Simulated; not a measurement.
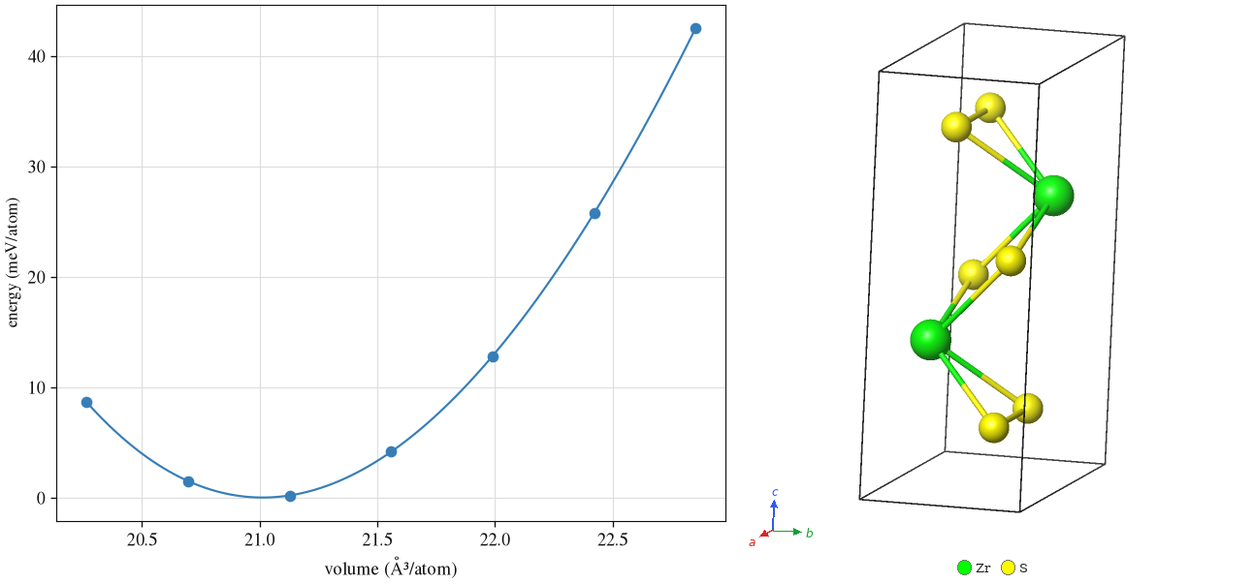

The figure shows the energy against volume for ZrS₃, space group P2_1/m (No. 11). The conventional cell is drawn beside the plot.

Structure:
```
CELL_PARAMETERS angstrom
5.17848 0.00000 0.00000
0.00000 3.65162 0.00000
-1.18822 0.00000 9.12082
ATOMIC_POSITIONS crystal
Zr 0.71524 0.25000 0.34821
Zr 0.28476 0.75000 0.65179
S 0.47662 0.75000 0.17619
S 0.52338 0.25000 0.82381
S 0.76214 0.75000 0.55279
S 0.23786 0.25000 0.44721
S 0.12574 0.25000 0.82409
S 0.87426 0.75000 0.17591
```

Calculation: plane-wave DFT, no spin polarisation; energies at scaled volumes of the given cell, shape and fractions fixed, counted from the fit's minimum, third-order Birch-Murnaghan fit. Level: PBEsol.

```csv
setting,value
k mesh,5×7×3
occupations,Fermi–Dirac
smearing width,0.05 eV
potentials,built-in PAW
wave cutoff,420 eV
density cutoff,1680 eV
```

This calculation gives: equilibrium volume 21.01 Å³/atom and bulk modulus 97.7 GPa.

Now Zr is replaced by Hf on all its sites, which gives HfS₃ in the same structure. Predict the effect.

The equilibrium volume falls from 21.01 to 20.67 Å³/atom (−1.6 %) and the bulk modulus rises from 97.7 to 100.9 GPa (+3.3 %).

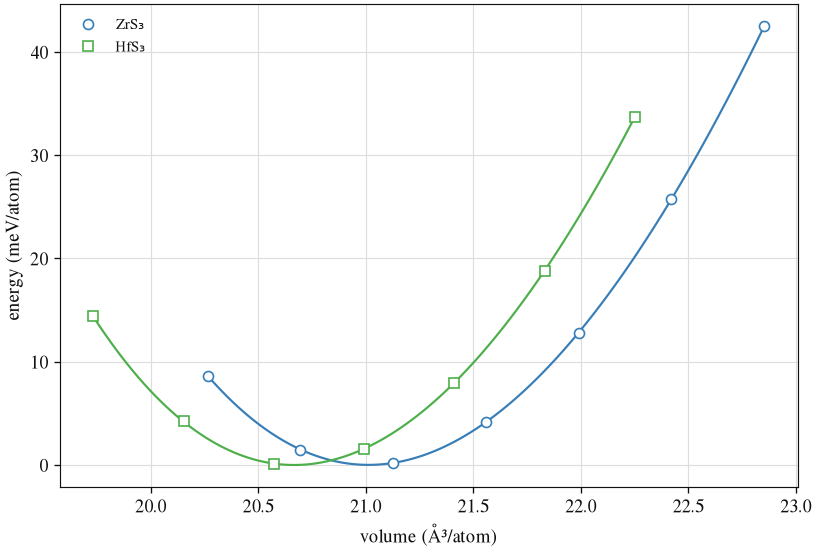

The two results together.

For both, limits of the calculation: the atomic fractions, and in a volume scan the shape, are frozen while scaling, which makes layered, chain and framework solids too stiff.

V0 and the bulk modulus come from third-order Birch–Murnaghan fits.

Of two timed runs behind this (PBEsol equation of state; inputs of 8 atoms), the shorter took 29 s of wall time and the longer 38 s, on 4 threads of Arm Neoverse V1. The hosts were shared with other jobs. The program was a development build.
